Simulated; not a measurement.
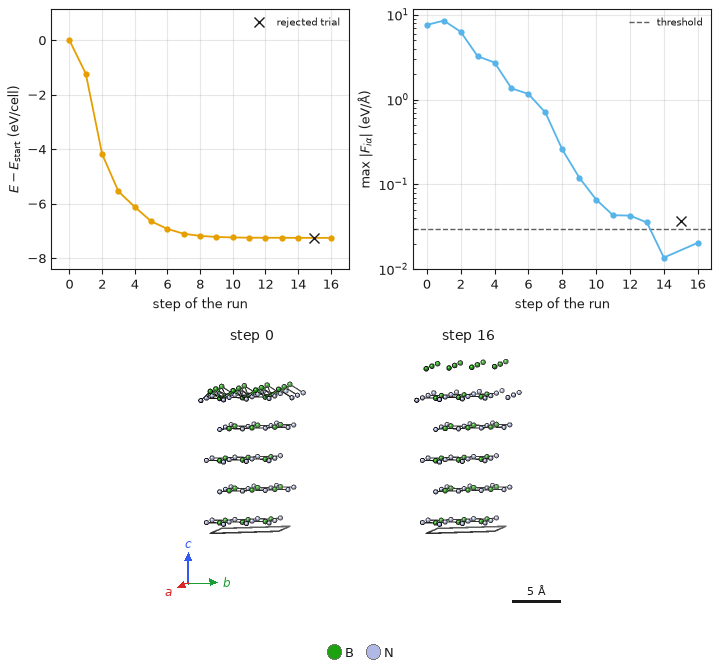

First and last geometry of a constrained relaxation of a slab of composition B6N5 (cut from the P6_3/mmc phase), with the history of the run. A ball-and-stick model of the 2 × 3 repeat of the cell, outlined in the plane, without the vacuum, seen slightly off an axis.

Case: B put at a hollow B-N site. The slab is the (0 0 1) face of BN with B on it. 4 atoms are held fixed.

All numbers below come from DFT PBE+D3(BJ), scalar-relativistic, plane waves, PAW.

Input file:
```yaml
crystal:
  lattice:
    - [2.5064380879, 0.0, 0.0]
    - [-1.2532190439, 2.1706390571, 0.0]
    - [0.0, 0.0, 32.2336959907]
  atoms:
    - { symbol: B, position: [0.6666666667, 0.3333333333, 0.2636992048] }
    - { symbol: "N", position: [0.3333333333, 0.6666666667, 0.2636992048] }
    - { symbol: B, position: [0.3333333333, 0.6666666667, 0.3663378844] }
    - { symbol: "N", position: [0.6666666667, 0.3333333333, 0.3663378844] }
    - { symbol: B, position: [0.6666666667, 0.3333333333, 0.4689765641] }
    - { symbol: "N", position: [0.3333333333, 0.6666666667, 0.4689765641] }
    - { symbol: B, position: [0.3333333333, 0.6666666667, 0.5716152439] }
    - { symbol: "N", position: [0.6666666667, 0.3333333333, 0.5716152439] }
    - { symbol: B, position: [0.6666666667, 0.3333333333, 0.6742539235] }
    - { symbol: "N", position: [0.3333333333, 0.6666666667, 0.6742539235] }
    - { symbol: B, position: [0.0, 0.0, 0.7009340783], spin: 1.0 }
basis:
  ecutwfc: 420
kpoints:
  mp_grid: { grid: [12, 12, 1] }
hamiltonian:
  xc: pbe
  dispersion: d3bj
scf:
  occupations: { method: gaussian, width: 0.05 }
output:
  forces: true
  eigenvalues: true
  populations: true
  write_density: true
  write_potential: true
  elf: true
  volumetric_format: npy
magnetization:
  spin_polarized: true
relax:
  adjacent_minimum: "off"
  f_tol: 0.03
  max_steps: 70
  constraints: [{ sites: [0, 1, 2, 3] }]
efield:
  axis: 3
  dipole_correction: true
  ramp_width: 0.04
```

Launched with:
```bash
dft run input.yaml --threads 1 --pin off --max-ram 2560MiB --backend cpu --events-out ev --progress --plain --runs-dir out
```

Question: What do the curves and the structures tell?

Answer: It converged. The energy falls by 7.248 eV per cell of the calculation in 15 accepted moves (16 points after the start). The largest force component goes from 7.6 to 0.02 eV/Å. The line search rejected the trial step at point 15 of the run, counted from 0. The largest move is that of B11, 2.42 Å along the normal (+c). By element the largest moves are B 2.42 Å, N 0.03 Å. The lattice vectors keep their values. Some distances before and after: N10–B11 1.683 → 3.557 Å, B9–B11 1.683 → 3.554 Å. Near contacts open: B9–B11 (1.68 → 3.55 Å), N10–B11 (1.68 → 3.56 Å). The program noted that the starting moments weren't kept.

| step | E − E(0), meV/atom | largest force component, eV/Å | note |
| --- | --- | --- | --- |
| 0 | 0.00 | 7.6009 |  |
| 1 | -111.19 | 8.5497 |  |
| 2 | -379.56 | 6.3128 |  |
| 3 | -504.06 | 3.2498 |  |
| 4 | -555.96 | 2.7373 |  |
| 5 | -603.66 | 1.3590 |  |
| 6 | -629.18 | 1.1664 |  |
| 7 | -645.24 | 0.7055 |  |
| 8 | -652.36 | 0.2581 |  |
| 9 | -655.90 | 0.1206 |  |
| 10 | -657.59 | 0.0663 |  |
| 11 | -658.33 | 0.0433 |  |
| 12 | -658.55 | 0.0429 |  |
| 13 | -658.71 | 0.0355 |  |
| 14 | -658.88 | 0.0137 |  |
| 15 | -658.78 | 0.0374 | rejected |
| 16 | -658.93 | 0.0205 |  |

Limits of the set-up: the periodic images lie only 2.5 Å apart, so the values are limited by the cell's size.

Run time: the PBE+D3(BJ) relaxation behind this (11 atoms in its input) took 11 min of wall time on one thread of Arm Neoverse V2, with a peak memory of 0.44 GiB. The host was shared with other jobs. The program was a development build.
